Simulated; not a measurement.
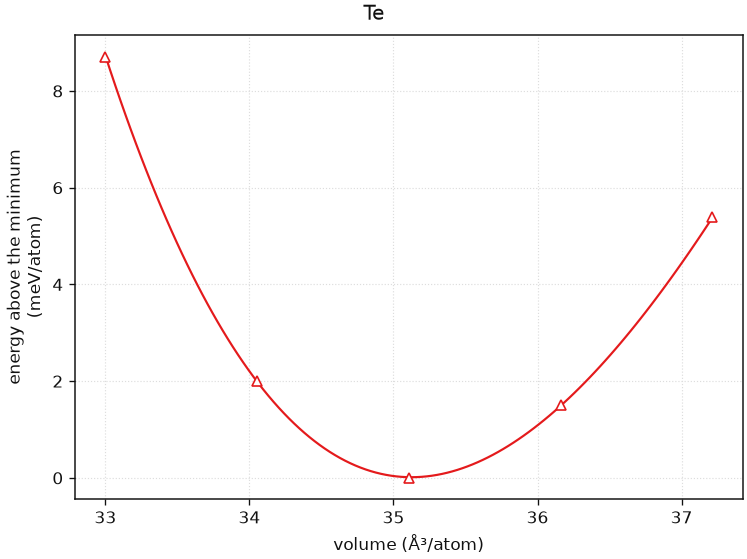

The figure shows the energy above the minimum against volume for Te, space group P3_121 (No. 152).

Starting cell:
```
Te
1.0
     4.51867    0.00000    0.00000
    -2.25933    3.91328    0.00000
     0.00000    0.00000    5.95610
Te
3
Direct
  0.26829 0.00000 0.33333
  0.00000 0.26829 0.66667
  0.73171 0.73171 0.00000
```

Calculation: third-order Birch-Murnaghan fit to density functional energies at scaled volumes of the given relaxed cell, shape and atoms relaxed at each volume (as far as symmetry leaves them free); energies count from the fitted minimum; plane waves with PAW datasets, Γ-centred k mesh. Level: PBE, no spin polarisation.

- wave cutoff: 420 eV
- k mesh: 12×12×6
- occupations: Gaussian
- smearing width: 0.01 eV

From this curve and the settings, what does the calculation give for the pressure and gap on the k mesh at the same points?

The pressure falls from 1.47 GPa at volume 33.000 Å³/atom to −0.73 GPa at 37.213 Å³/atom, and changes sign near 35.1 Å³/atom. The gap on the k mesh stays open and runs from 0.089 eV at volume 33.000 Å³/atom to 0.395 eV at 37.213 Å³/atom.

```json
{"volume (Å³/atom)": "33.000", "pressure (GPa)": "1.47", "gap on the k mesh (eV)": "0.089"}
{"volume (Å³/atom)": "34.054", "pressure (GPa)": "0.64", "gap on the k mesh (eV)": "0.164"}
{"volume (Å³/atom)": "35.107", "pressure (GPa)": "0.00", "gap on the k mesh (eV)": "0.234"}
{"volume (Å³/atom)": "36.160", "pressure (GPa)": "-0.42", "gap on the k mesh (eV)": "0.312"}
{"volume (Å³/atom)": "37.213", "pressure (GPa)": "-0.73", "gap on the k mesh (eV)": "0.395"}
```

Keep in mind: a crossing between the sampled k points may be missed; pressure derivative unusual.

Wall-clock times with 3 atoms in the input, where recorded: PBE fixed-volume relaxation (4 runs), 53 to 66 s each on one thread of Intel Xeon 6975P-C (Granite Rapids); PBE cell relaxation, 2.8 min on one thread of Intel Xeon Platinum 8375C (Ice Lake). Launch command of the longest: `dft run input.yaml --threads 1 --pin off --max-ram 3072MiB --backend cpu --events-out ev --progress --plain --runs-dir out`. The times give a sense of scale, and aren't a controlled comparison. The hosts were shared, and the program was a development build.
